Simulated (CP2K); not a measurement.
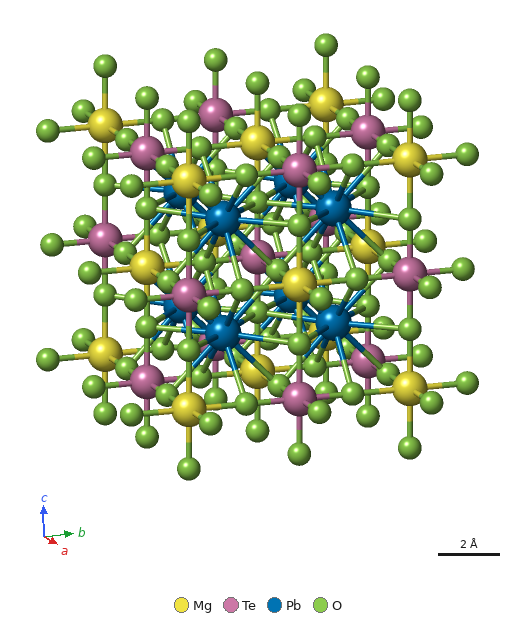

The structure as given in the input (ball-and-stick view of the cell 4 times as large as that of the calculation, set on its symmetry axes, seen slightly off an axis; bonded neighbours outside the cell are drawn too). An atom can appear more than once, as a periodic image.

# Single-point calculation, with input and output: MgPb$_{2}$TeO$_{6}$

The run: single-point calculation of MgPb$_{2}$TeO$_{6}$ (10 atoms in the cell). Method and program: DFT, PBE, Gaussian and plane waves, basis DZVP-MOLOPT-SR-GTH, GTH potentials (CP2K 2026.2).

The structure derives from an entry of the Crystallography Open Database. The geometry comes from this level: r2SCAN (a point of a series of volumes). It belongs to a series of runs on one base structure; here: volume -6%.

## Output
```
qh3mi4

 CP2K| version string:                                       CP2K version 2026.2
 CP2K|            -lib tblite libvori libbqb
 CP2K| Input file name                                                   run.inp

 GLOBAL| Force Environment number                                              1
 GLOBAL| Cholesky decomposition library                                ScaLAPACK
 GLOBAL| Direct generalized diagonalization requested                          F
 GLOBAL| Matrix multiplication library                                 ScaLAPACK

 GENERATE|  Preliminary Number of Bonds generated:                             0
 GENERATE|  Achieved consistency in connectivity generation.

 *******************************************************************************
 *******************************************************************************
 **                                                                           **
 **     #####                         ##              ##                      **
 **    ##   ##            ##          ##              ##                      **
 **   ##     ##                       ##            ######                    **
 **   ##     ##  ##   ##  ##   #####  ##  ##   ####   ##    #####    #####    **
 **   ##     ##  ##   ##  ##  ##      ## ##   ##      ##   ##   ##  ##   ##   **
 **   ##  ## ##  ##   ##  ##  ##      ####     ###    ##   ######   ######    **
 **    ##  ###   ##   ##  ##  ##      ## ##      ##   ##   ##       ##        **
 **     #######   #####   ##   #####  ##  ##  ####    ##    #####   ##        **
 **           ##                                                    ##        **
 **                                                                           **
 **                                                ... make the atoms dance   **
 **                                                                           **
 **                      J. Chem. Phys. 152, 194103 (2020)                    **
 **                                                                           **
 *******************************************************************************

 TOTAL NUMBERS AND MAXIMUM NUMBERS

  Total number of            - Atomic kinds:                                   4
                             - Atoms:                                         10
                             - Shell sets:                                    10
                             - Shells:                                        50
                             - Primitive Cartesian functions:                 52
                             - Cartesian basis functions:                    135
                             - Spherical basis functions:                    126

  Maximum angular momentum of- Orbital basis functions:                        2
                             - Local part of the GTH pseudopotential:          2
                             - Non-local part of the GTH pseudopotential:      4

 SCF PARAMETERS         Density guess:                                    ATOMIC
                        --------------------------------------------------------
                        max_scf:                                              80
                        max_scf_history:                                       0
                        max_diis:                                              4
                        --------------------------------------------------------
                        eps_scf:                                        1.00E-06
                        eps_scf_history:                                0.00E+00
                        eps_diis:                                       1.00E-01
                        eps_eigval:                                     1.00E-05
                        --------------------------------------------------------
                        level_shift [a.u.]:                             0.000000
                        added MOs                                        16    0
                        --------------------------------------------------------
                        Mixing method:                            BROYDEN_MIXING
                                                charge density mixing in g-space
                        --------------------------------------------------------
                        Smear method:                                FERMI_DIRAC
                        Electronic temperature [K]:                        232.0
                        Electronic temperature [a.u.]:                  7.35E-04
                        Accuracy threshold:                             1.00E-10
                        --------------------------------------------------------
                        No outer SCF

 Extrapolation method: initial_guess

 Number of electrons:                                                         60
 Number of occupied orbitals:                                                 30
 Number of molecular orbitals:                                                46

 Number of orbital functions:                                                126
 Number of independent orbital functions:                                    126

 SCF WAVEFUNCTION OPTIMIZATION

  ------------------------------------------------------------------------------
     1 NoMix/Diag. 0.30E+00    1.8     1.92352627      -175.7573348578 -1.76E+02
     2 Broy./Diag. 0.30E+00    2.6     0.36791238      -165.6580923013  1.01E+01
     3 Broy./Diag. 0.30E+00    2.7     0.16818268      -173.8735491393 -8.22E+00
     4 Broy./Diag. 0.30E+00    2.5     0.05221568      -175.0522184544 -1.18E+00
     5 Broy./Diag. 0.30E+00    2.5     0.01419112      -174.5738738813  4.78E-01
     6 Broy./Diag. 0.30E+00    2.5     0.00761093      -174.7509224427 -1.77E-01
     7 Broy./Diag. 0.30E+00    2.5     0.00027204      -174.7621716672 -1.12E-02
     8 Broy./Diag. 0.30E+00    2.5     0.00020273      -174.7666350984 -4.46E-03
     9 Broy./Diag. 0.30E+00    2.5     0.00001186      -174.7671131116 -4.78E-04
    10 Broy./Diag. 0.30E+00    2.5     0.00002960      -174.7670871012  2.60E-05
    11 Broy./Diag. 0.30E+00    2.5     0.00001048      -174.7668511678  2.36E-04
    12 Broy./Diag. 0.30E+00    2.5     0.00000102      -174.7667808799  7.03E-05
    13 Broy./Diag. 0.30E+00    2.5     0.00000131      -174.7667859977 -5.12E-06
    14 Broy./Diag. 0.30E+00    2.5     0.00000011      -174.7667859159  8.18E-08

  *** SCF run converged in    14 steps ***

  Electronic density on regular grids:        -59.9999999637        0.0000000363
  Core density on regular grids:               59.9999999936       -0.0000000064
  Total charge density on r-space grids:        0.0000000299
  Total charge density g-space grids:           0.0000000299

  Overlap energy of the core charge distribution:               0.00000077116989
  Self energy of the core charge distribution:               -427.78421211354583
  Core Hamiltonian energy:                                    122.22257650582766
  Hartree energy:                                             164.93704266725362
  Exchange-correlation energy:                                -34.14219374659039
  Electronic entropic energy:                                  -0.00000000000000
  Fermi energy:                                                 0.28694588707861

  Total energy:                                              -174.76678591588507
  Total energy (extrapolated to T->0):                       -174.76678591588507

 ENERGY| Total FORCE_EVAL ( QS ) energy [hartree]           -174.766788109452079

 FORCES| Atomic forces [hartree/bohr]
 FORCES|   Atom     x               y               z               |f|
 FORCES|      1 -7.98489183E-09 -1.98764772E-08  6.75418587E-09   2.24600060E-08
 FORCES|      2  1.95557783E-08  5.57413405E-08 -9.87298631E-09   5.98915801E-08
 FORCES|      3 -3.30029684E-06 -2.07313075E-06 -1.48086541E-06   4.16926765E-06
 FORCES|      4  3.26950602E-06  2.07145781E-06  1.42756302E-06   4.12535371E-06
 FORCES|      5  4.59864787E-05 -3.31378744E-02 -2.34320123E-02   4.05854658E-02
 FORCES|      6 -2.86750970E-02  1.66086646E-02 -2.34318903E-02   4.05852487E-02
 FORCES|      7 -4.59794654E-05  3.31378534E-02  2.34320229E-02   4.05854548E-02
 FORCES|      8  2.86751127E-02 -1.66086782E-02  2.34319209E-02   4.05852830E-02
 FORCES|      9 -2.86751085E-02 -1.65555528E-02  2.34694367E-02   4.05852514E-02
 FORCES|     10  2.86751059E-02  1.65555526E-02 -2.34694204E-02   4.05852401E-02
 FORCES| Sum     1.00259513E-09 -4.81818731E-10  8.96614748E-10
 FORCES| Total atomic force                                       1.42872821E-09

 STRESS| Analytical stress tensor [bar]
 STRESS|                        x                   y                   z
 STRESS|      x        2.41872565428E+05   1.23892008717E+03   8.76063380049E+02
 STRESS|      y        1.23892008717E+03   2.40444726606E+05   5.07387910977E+02
 STRESS|      z        8.76063380049E+02   5.07387910977E+02   2.40085753430E+05
 STRESS| 1/3 Trace                                             2.40801015155E+05
 STRESS| Determinant                                           1.39620488308E+16

 STRESS| Eigenvectors and eigenvalues of the analytical stress tensor [bar]
 STRESS|                        1                   2                   3
 STRESS| Eigenvalues   2.39727038154E+05   2.39729226791E+05   2.42946780519E+05
 STRESS|      x          -0.021703371419     -0.577398867706      0.816173701635
 STRESS|      y          -0.551892105292      0.687629310485      0.471784946219
 STRESS|      z           0.833633053438      0.440200498562      0.333585751016
```

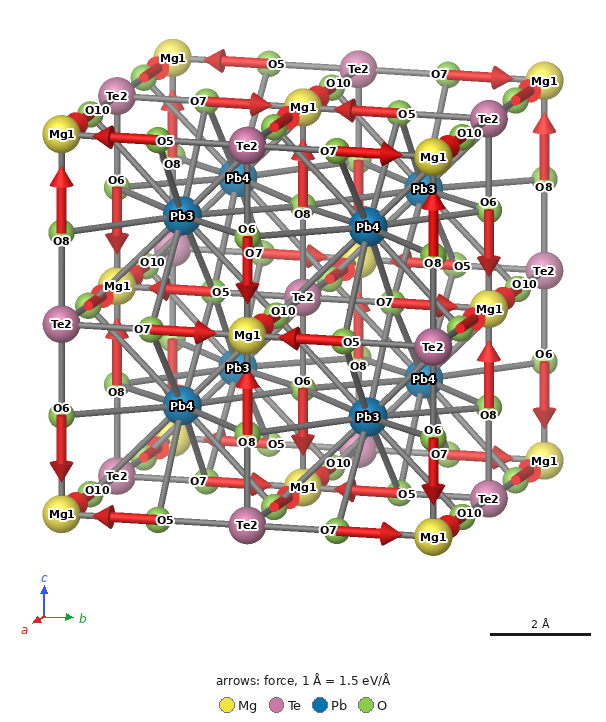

Forces on the atoms as red arrows (ball-and-stick view of the cell 4 times as large as that of the calculation, set on its symmetry axes, seen slightly off an axis; atoms are numbered from 1 in the order of the input). The largest act on all 6 O atoms (2.09 eV/Å). The geometry is not a stationary point of this energy.

The run was set up as follows.

## The input
```
&GLOBAL
 PROJECT run
 RUN_TYPE ENERGY_FORCE
 PRINT_LEVEL LOW
&END GLOBAL
&FORCE_EVAL
 METHOD QS
 STRESS_TENSOR ANALYTICAL
 &DFT
  BASIS_SET_FILE_NAME BASIS_MOLOPT
  POTENTIAL_FILE_NAME GTH_POTENTIALS
  &QS
   EXTRAPOLATION USE_GUESS
  &END QS
  &MGRID
   CUTOFF 700
   REL_CUTOFF 50
  &END MGRID
  &XC
   &XC_FUNCTIONAL PBE
   &END XC_FUNCTIONAL
  &END XC
  &KPOINTS
   SCHEME MONKHORST-PACK 5 5 5
   SYMMETRY F
   FULL_GRID F
  &END KPOINTS
  &SCF
   ADDED_MOS 16
   EPS_SCF 1e-6
   MAX_SCF 80
   &DIAGONALIZATION
   &END DIAGONALIZATION
   &MIXING
    METHOD BROYDEN_MIXING
    ALPHA 0.3
   &END MIXING
   &SMEAR
    METHOD FERMI_DIRAC
    ELECTRONIC_TEMPERATURE [K] 232
   &END SMEAR
   &PRINT
    &ITERATION_INFO
    &END ITERATION_INFO
   &END PRINT
  &END SCF
 &END DFT
 &SUBSYS
  &CELL
   A 5.53093067 0.00000000 0.00000000
   B 2.76546533 4.78992647 0.00000000
   C 2.76546533 1.59664216 4.51598598
  &END CELL
  &COORD
   SCALED
   Mg 0.00000000 0.00000000 -0.00000000
   Te 0.50000000 0.50000000 0.50000000
   Pb 0.25000000 0.25000000 0.25000000
   Pb 0.75000000 0.75000000 0.75000000
   O 0.74053773 0.25946227 0.25946227
   O 0.25946227 0.74053773 0.25946227
   O 0.25946227 0.74053773 0.74053773
   O 0.74053773 0.25946227 0.74053773
   O 0.25946227 0.25946227 0.74053773
   O 0.74053773 0.74053773 0.25946227
  &END COORD
  &KIND Mg
   BASIS_SET DZVP-MOLOPT-SR-GTH
   POTENTIAL GTH-PBE
  &END KIND
  &KIND Te
   BASIS_SET DZVP-MOLOPT-SR-GTH
   POTENTIAL GTH-PBE
  &END KIND
  &KIND Pb
   BASIS_SET DZVP-MOLOPT-SR-GTH
   POTENTIAL GTH-PBE
  &END KIND
  &KIND O
   BASIS_SET DZVP-MOLOPT-SR-GTH
   POTENTIAL GTH-PBE
  &END KIND
 &END SUBSYS
 &PRINT
  &STRESS_TENSOR
  &END STRESS_TENSOR
  &FORCES
  &END FORCES
 &END PRINT
&END FORCE_EVAL
```

Run as:
```bash
cp2k.psmp -i run.inp
```

## Results in brief

| quantity | value |
| --- | --- |
| outcome | converged |
| space group (tolerance 0.01 Å) | Fm-3m (225) |
| free energy | −4755.6465 eV |
| pressure | 24.08 GPa |
| largest force (length of the vector) | 2.087 eV/Å |
| hardware | 2 threads of Arm Neoverse V2, 24 GiB of memory available, shared host |
| wall time | 40 s (CPU time 69 s) |
| peak memory | 0.68 GiB |

## Remarks

Spin–orbit coupling is left out, which matters for Pb. The cell is under a pressure of 24 GPa at this level, so it is not at its volume of zero pressure.
